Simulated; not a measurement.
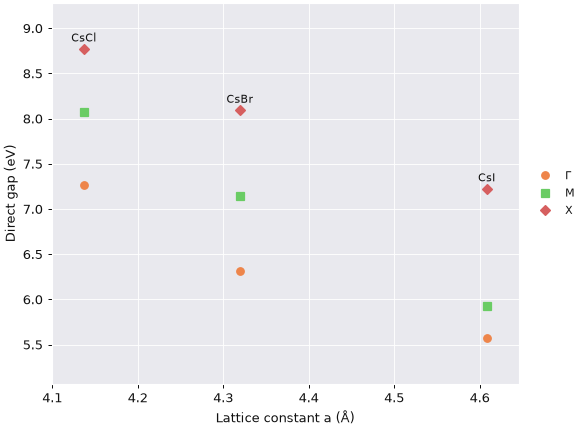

Direct gap at each named k point, for three CsCl-type crystals against the lattice constant, each in a cell relaxed with r2SCAN. All by the program with PBE0, without spin-orbit coupling, no moments; potentials: built-in PAW set.

**How does the value at Γ change from Cl to I?**

CsCl 7.26, CsBr 6.32 and CsI 5.58 eV: it falls at each step to the heavier element.

| compound | a (Å) | k mesh | Γ (eV) | M (eV) | X (eV) | smallest gap found (eV) |
| --- | --- | --- | --- | --- | --- | --- |
| CsCl | 4.137 | 4×4×4 | 7.26 | 8.07 | 8.77 | 7.26 |
| CsBr | 4.320 | 4×4×4 | 6.32 | 7.15 | 8.09 | 6.31 |
| CsI | 4.608 | 4×4×4 | 5.58 | 5.92 | 7.22 | 5.48 |

The k mesh is thin for exact exchange. The PAW data sets were made with another functional. Spin-orbit coupling is left out, which matters for Cs, I and Br. In CsI the smallest gap is indirect or lies off these points.

Time and hardware: 3 timed runs behind this (PBE0 single point; inputs of 2 atoms) needed 21 to 46 s of wall time each, on 2 threads of Arm Neoverse V1 or Arm Neoverse V2 (where recorded). Some hosts were shared with other jobs. The program was a development build.
